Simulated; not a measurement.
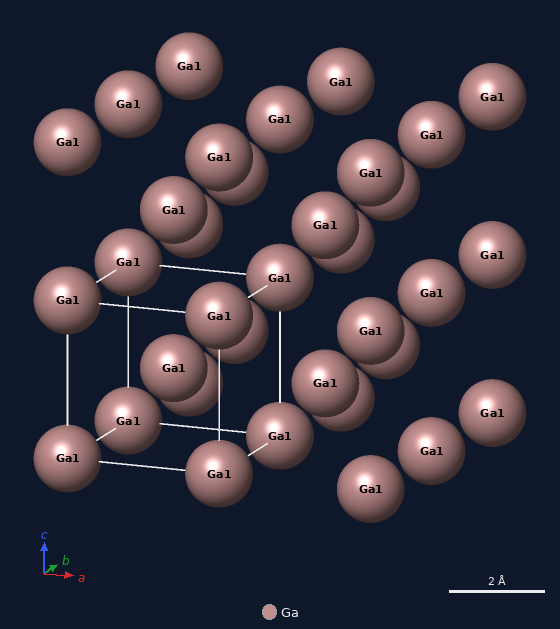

The starting point is a symmetric starting cell of Ga (made from another compound by putting Ga in place of In). A spheres-only model of the conventional cell (2 times the calculation's cell), repeated 2 × 2 × 2 with one cell outlined, seen slightly off an axis. Lengths and directions refer to the drawn axes.

Method: DFT PBE, scalar-relativistic, plane waves, PAW. Set-up: plane-wave cutoff 420 eV; k-point mesh 18 × 18 × 18; occupations gaussian; smearing width 0.1 eV; no spin polarisation.

Change: All lengths are scaled by −0.4 % (volume −1.2 %), the atoms keeping their fractional coordinates. No relaxation follows. The starting cell wasn't computed here and needn't be at equilibrium, so the pressure needn't be due to the change alone.

Question: Predict the response.

Answer: The pressure is −2.2 GPa (not all of it need come from the change, since the unchanged cell can be under pressure at this level too). All forces vanish by symmetry. Near-neighbour distances before and after: Ga–Ga 2.985 → 2.973 Å. The space group stays Im-3m (No. 229).

The PBE single point behind this took 3.7 s (wall time) on one thread (processor not recorded). The program was a development build.
